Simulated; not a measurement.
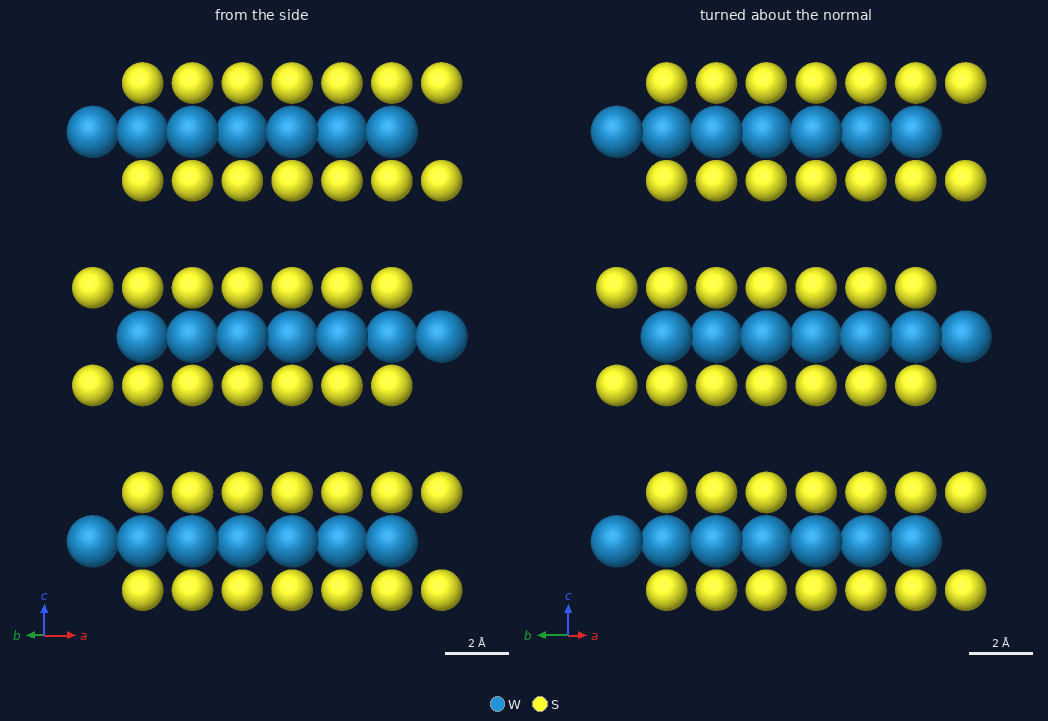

A spheres-only picture of a periodic slab, seen from the side and turned about the normal. The surface normal points up in side views; the vacuum is left out. 3×3 cells are drawn in the plane, with atoms at the edges repeated.

The cell holds 3 W, 6 S.

What do the upper and lower surfaces expose?

The top face ends in S, the bottom face in S. The two faces are alike.

What is the thickness of the slab?

About 16 Å from the lowest to the highest atom.

Write the layer sequence, upper face first.

Nine planes: S / W / S / S / W / S / S / W / S.

The structure was taken from a structure listed in the Materials Project. The picture shows the end point of a geometry optimisation with the program, DFT r2SCAN, scalar-relativistic, plane waves, PAW.

Cost: a run of the r2SCAN cell relaxation behind this (9 atoms in its input) took 95 s of wall time on 2 threads of Intel Xeon Platinum 8488C (Sapphire Rapids), with a peak memory of 1.1 GiB. The host was shared with other jobs. The program was a development build.
